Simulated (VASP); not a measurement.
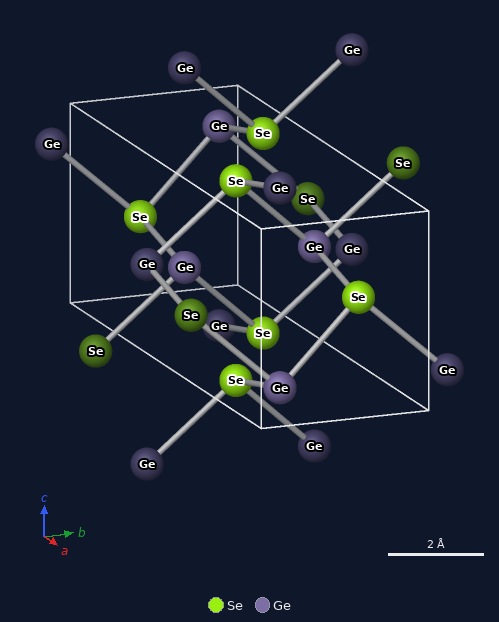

Figure 1. The structure (ball-and-stick view of the cell of the calculation, seen slightly off an axis; neighbours outside the cell are drawn fainter). Near neighbours in the crystal (not all of them lie inside the picture): Se has 3 Ge at 2.54 to 2.58 Å; Ge has 3 Se at 2.54 to 2.58 Å.

**GeSe: band-structure run (part 1 of 2)**

GeSe (Pnma, 8 atoms in the cell), computed with Kohn-Sham DFT of a periodic cell, TPSS, VASP PAW PBE potentials, recommended (VASP 6.6.1).

The structure derives from an entry of the Crystallography Open Database. The run did not end well.

### OSZICAR
```
N       E                     dE             d eps       ncg     rms          rms(c)
DAV:   1     0.857241970978E+03    0.85724E+03   -0.36380E+04  3984   0.346E+03
DAV:   2     0.844737709442E+02   -0.77277E+03   -0.74002E+03  3200   0.969E+02
DAV:   3    -0.938024586836E+02   -0.17828E+03   -0.16950E+03  3642   0.246E+02
DAV:   4    -0.109620270711E+03   -0.15818E+02   -0.15380E+02  3864   0.790E+01
DAV:   5    -0.110176129147E+03   -0.55586E+00   -0.55254E+00  3734   0.155E+01    0.810E+00
DAV:   6    -0.108320201150E+03    0.18559E+01   -0.22460E+01  3744   0.488E+01    0.406E+00
DAV:   7    -0.101099655637E+03    0.72205E+01   -0.15153E+01  3564   0.214E+01    0.237E+00
DAV:   8    -0.986725915773E+02    0.24271E+01   -0.15298E+00  3502   0.113E+01    0.199E+00
DAV:   9    -0.999439316666E+02   -0.12713E+01   -0.77341E-01  3420   0.689E+00    0.105E+00
DAV:  10    -0.999099370578E+02    0.33995E-01   -0.32994E-01  3388   0.327E+00    0.449E-01
DAV:  11    -0.999442818777E+02   -0.34345E-01   -0.60627E-02  3604   0.234E+00    0.324E-01
DAV:  12    -0.999392887818E+02    0.49931E-02   -0.90479E-03  3596   0.837E-01    0.198E-01
DAV:  13    -0.999590619730E+02   -0.19773E-01   -0.16715E-02  3276   0.890E-01    0.102E-01
DAV:  14    -0.999591443068E+02   -0.82334E-04   -0.36655E-04  3916   0.101E-01    0.900E-02
DAV:  15    -0.999591176726E+02    0.26634E-04   -0.34497E-05  3480   0.386E-02    0.807E-02
DAV:  16    -0.999596030824E+02   -0.48541E-03   -0.10314E-03  3612   0.138E-01    0.222E-01
DAV:  17    -0.999593079237E+02    0.29516E-03   -0.41900E-04  3634   0.145E-01    0.112E-01
DAV:  18    -0.999593963032E+02   -0.88380E-04   -0.78189E-04  4266   0.232E-01    0.466E-02
DAV:  19    -0.999594310750E+02   -0.34772E-04   -0.18915E-04  3484   0.659E-02    0.917E-02
DAV:  20    -0.999594527891E+02   -0.21714E-04   -0.20648E-05  3572   0.334E-02    0.854E-02
DAV:  21    -0.999594443222E+02    0.84669E-05   -0.62162E-06  4158   0.282E-02    0.753E-02
DAV:  22    -0.999594401856E+02    0.41367E-05   -0.47895E-05  4310   0.676E-02    0.228E-02
DAV:  23    -0.999594408061E+02   -0.62051E-06   -0.60342E-06  3306   0.134E-02    0.179E-02
DAV:  24    -0.999594393788E+02    0.14273E-05   -0.14176E-06  3204   0.653E-03    0.104E-02
DAV:  25    -0.999594377314E+02    0.16474E-05   -0.69069E-06  3984   0.144E-02    0.106E-02
DAV:  26    -0.999594384237E+02   -0.69231E-06   -0.15745E-06  3148   0.774E-03    0.546E-03
DAV:  27    -0.999594390573E+02   -0.63360E-06   -0.52783E-07  2822   0.252E-03    0.177E-03
DAV:  28    -0.999594391919E+02   -0.13461E-06   -0.39077E-08  1710   0.129E-03    0.134E-03
DAV:  29    -0.999594393022E+02   -0.11033E-06   -0.30584E-08  1698   0.902E-04    0.557E-04
DAV:  30    -0.999594394338E+02   -0.13160E-06   -0.16570E-08  1676   0.114E-03    0.150E-04
DAV:  31    -0.999594394250E+02    0.88185E-08   -0.69657E-09  1664   0.716E-04
   1 F= -.99959439E+02 E0= -.99959431E+02  d E =-.172960E-04
       N       E                     dE             ncg
DAV:   1     0.312120922524E+04   -0.55591E+05     4046
DAV:   2    -0.220963617519E+05   -0.25218E+05     3200
```

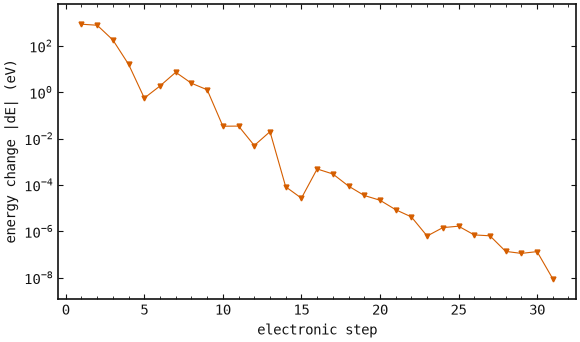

Figure 2. Convergence of the self-consistent field: energy change |dE| against the electronic step. It takes 31 electronic steps. The density is held fixed in the first few steps, and dE rises again when its update begins.

### Parts of OUTCAR
```
PREC = Accurate
   ENCUT = 520
   EDIFF = 1E-7
   ISMEAR = -1
   LREAL = False
   LASPH = True
   NELM = 60
   ISIF = 2
   METAGGA = TPSS

 ion  position               nearest neighbor table
   1  0.148  0.250  0.503-   6 2.54   8 2.58   8 2.58
   2  0.648  0.250  0.997-   5 2.54   7 2.58   7 2.58
   3  0.352  0.750  0.003-   8 2.54   6 2.58   6 2.58
   4  0.852  0.750  0.497-   7 2.54   5 2.58   5 2.58
   5  0.879  0.250  0.106-   2 2.54   4 2.58   4 2.58
   6  0.379  0.250  0.394-   1 2.54   3 2.58   3 2.58
   7  0.621  0.750  0.606-   4 2.54   2 2.58   2 2.58
   8  0.121  0.750  0.894-   3 2.54   1 2.58   1 2.58

  LATTYP: Found a simple orthorhombic cell.
 ALAT       =     3.8200000000
 B/A-ratio  =     1.1465968586
 C/A-ratio  =     2.8246073298

  Lattice vectors:

 A1 = (   0.0000000000,   3.8200000000,   0.0000000000)
 A2 = (   0.0000000000,   0.0000000000,   4.3800000000)
 A3 = (  10.7900000000,   0.0000000000,   0.0000000000)

Analysis of symmetry for initial positions (statically):
=====================================================================
 Subroutine PRICEL returns:
 Original cell was already a primitive cell.

 Routine SETGRP: Setting up the symmetry group for a
 simple orthorhombic supercell.

 Subroutine GETGRP returns: Found  8 space group operations
 (whereof  2 operations were pure point group operations)
 out of a pool of  8 trial point group operations.

The static configuration has the point symmetry S_2 .
 The point group associated with its full space group is D_2h.

Analysis of symmetry for dynamics (positions and initial velocities):
=====================================================================
 Subroutine PRICEL returns:
 Original cell was already a primitive cell.

 Routine SETGRP: Setting up the symmetry group for a
 simple orthorhombic supercell.

 Subroutine GETGRP returns: Found  8 space group operations
 (whereof  2 operations were pure point group operations)
 out of a pool of  8 trial point group operations.

The dynamic configuration has the point symmetry S_2 .
 The point group associated with its full space group is D_2h.

 Subroutine INISYM returns: Found  8 space group operations
 (whereof  2 operations are pure point group operations),
 and found     1 'primitive' translations

----------------------------------------------------------------------------------------

                                     Primitive cell

  volume of cell :     180.5340

  direct lattice vectors                    reciprocal lattice vectors
    10.790000000  0.000000000  0.000000000     0.092678406  0.000000000  0.000000000
     0.000000000  3.820000000  0.000000000     0.000000000  0.261780105  0.000000000
     0.000000000  0.000000000  4.380000000     0.000000000  0.000000000  0.228310502

  length of vectors
    10.790000000  3.820000000  4.380000000     0.092678406  0.261780105  0.228310502

  position of ions in fractional coordinates (direct lattice)
     0.148000000  0.250000000  0.503000000
     0.648000000  0.250000000  0.997000000
     0.352000000  0.750000000  0.003000000
     0.852000000  0.750000000  0.497000000
     0.879000000  0.250000000  0.106000000
     0.379000000  0.250000000  0.394000000
     0.621000000  0.750000000  0.606000000
     0.121000000  0.750000000  0.894000000

  ion indices of the primitive-cell ions
   primitive index   ion index
                 1           1
                 2           2
                 3           3
                 4           4
                 5           5
                 6           6
                 7           7
                 8           8

----------------------------------------------------------------------------------------

 KPOINTS: regular mesh

Automatic generation of k-mesh.
 Grid dimensions read from file:
 generate k-points for:    3    7    6

 Generating k-lattice:

  Cartesian coordinates                     Fractional coordinates (reciprocal lattice)
     0.030892802  0.000000000  0.000000000     0.333333333  0.000000000  0.000000000
     0.000000000  0.037397158  0.000000000     0.000000000  0.142857143  0.000000000
     0.000000000  0.000000000  0.038051750     0.000000000  0.000000000  0.166666667

  Length of vectors
     0.030892802  0.037397158  0.038051750

  Shift w.r.t. Gamma in fractional coordinates (k-lattice)
     0.000000000  0.000000000  0.000000000

 Subroutine IBZKPT returns following result:
 ===========================================

 Found     32 irreducible k-points:

 Following reciprocal coordinates:
            Coordinates               Weight
  0.000000  0.000000  0.000000      1.000000
  0.333333  0.000000  0.000000      2.000000
  0.000000  0.142857  0.000000      2.000000
  0.333333  0.142857  0.000000      4.000000
  0.000000  0.285714  0.000000      2.000000
  0.333333  0.285714  0.000000      4.000000
  0.000000  0.428571  0.000000      2.000000
  0.333333  0.428571  0.000000      4.000000
  0.000000  0.000000  0.166667      2.000000
  0.333333  0.000000  0.166667      4.000000
  0.000000  0.142857  0.166667      4.000000
  0.333333  0.142857  0.166667      8.000000
  0.000000  0.285714  0.166667      4.000000
  0.333333  0.285714  0.166667      8.000000
  0.000000  0.428571  0.166667      4.000000
  0.333333  0.428571  0.166667      8.000000
  0.000000  0.000000  0.333333      2.000000
  0.333333  0.000000  0.333333      4.000000
  0.000000  0.142857  0.333333      4.000000
  0.333333  0.142857  0.333333      8.000000
  0.000000  0.285714  0.333333      4.000000
  0.333333  0.285714  0.333333      8.000000
  0.000000  0.428571  0.333333      4.000000
  0.333333  0.428571  0.333333      8.000000
 [... further k-points ...]
   k-points           NKPTS =     32   k-points in BZ     NKDIM =     32   number of bands    NBANDS=     50
   number of dos      NEDOS =    301   number of ions     NIONS =      8
   total plane-waves  NPLWV =  80640
   dimension x,y,z NGX =    80 NGY =   28 NGZ =   36
   dimension x,y,z NGXF=   160 NGYF=   56 NGZF=   72
   ions per type =               4   4
   NGX,Y,Z   is equivalent  to a cutoff of  12.33, 12.19, 13.66 a.u.
   NGXF,Y,Z  is equivalent  to a cutoff of  24.65, 24.37, 27.33 a.u.
 SYSTEM =  unknown system
   PREC   = accura    normal or accurate (medium, high low for compatibility)
   ISTART =      0    job   : 0-new  1-cont  2-samecut
   ICHARG =      2    charge: 1-file 2-atom 10-const
   ISPIN  =      1    spin polarized calculation?
   LNONCOLLINEAR =      F non collinear calculations
   LSORBIT =      F    spin-orbit coupling
   LASPH  =      T    aspherical Exc in radial PAW
   ENCUT  =  520.0 eV  38.22 Ry    6.18 a.u.  20.06  7.10  8.14*2*pi/ulx,y,z
   NELM   =     60;   NELMIN=  2; NELMDL= -5     # of ELM steps
   EDIFF  = 0.1E-06   stopping-criterion for ELM
   LREAL  =      F    real-space projection
   EDIFFG = 0.1E-05   stopping-criterion for IOM
   NSW    =      0    number of steps for IOM
   IBRION =     -1    ionic relax: 0-MD 1-quasi-New 2-CG
   NFREE  =      0    steps in history (QN), initial steepest desc. (CG)
   ISIF   =      2    stress and relaxation
   ISYM   =      2    0-nonsym 1-usesym 2-fastsym
   POTIM  = 0.5000    time-step for ionic-motion
   TEBEG  =    0.0;   TEEND  =   0.0 temperature during run
   PSTRESS=    0.0 pullay stress
   NELECT =      80.0000    total number of electrons
   NUPDOWN=      -1.0000    fix difference up-down
   EMIN   =  10.00;   EMAX   =-10.00  energy-range for DOS
   EFERMI =   0.00;   METHOD = LEGACY
   ISMEAR =    -1;   SIGMA  =   0.05  broadening in eV -4-tet -1-fermi 0-gaus
   EFERMI_NEDOS =   21; number of points for ismear=-14 and -15
   IALGO  =     38    algorithm
   IMIX   =      4    mixing-type and parameters
     AMIX     =   0.40;   BMIX     =  1.00
     AMIX_MAG =   1.60;   BMIX_MAG =  1.00
  volume/ion in A,a.u.               =      22.57       152.29
  Fermi-wavevector in a.u.,A,eV,Ry     =   1.248107  2.358580 21.194766  1.557771
  Thomas-Fermi vector in A             =   2.382209
   LORBIT       =      0    0 simple, 1 ext, 2 COOP (PROOUT), +10 PAW based schemes
   METAGGA = TPSS    functional components
   LHFCALC =     F    Hartree Fock is set to
   AEXX    =    0.0000 exact exchange contribution
   IVDW    =     0    specifies the selected vdW correction
   LEPSILON=     F    determine dielectric tensor
   LRPA    =     F    only Hartree local field effects (RPA)
 non-spin polarized calculation
  energy-cutoff  :      520.00
  volume of cell :      180.53
 maximum number of plane-waves:      4878
   NGX = 41   NGY = 15   NGZ = 17

 number of electron      80.0000021 magnetization

 Free energy of the ion-electron system (eV)
  ---------------------------------------------------
  ext. energy  EPLUGINS =         0.00000000
  ---------------------------------------------------
  free energy    TOTEN  =       -99.95943943 eV

  energy without entropy =      -99.95942213  energy(sigma->0) =      -99.95943078

 E-fermi :   4.8331     XC(G=0): -10.4638     alpha+bet : -9.9818

 val. band max:        4.4496899678   @ k =   0.0000   0.0000   0.3333
 cond. band min:       5.1828911585   @ k =   0.0000   0.0000   0.0000
 fundamental gap:      0.7332011907
 Fermi energy:         4.8330519899
```

Command: `mpirun -np 1 vasp_std > vasp.out`.
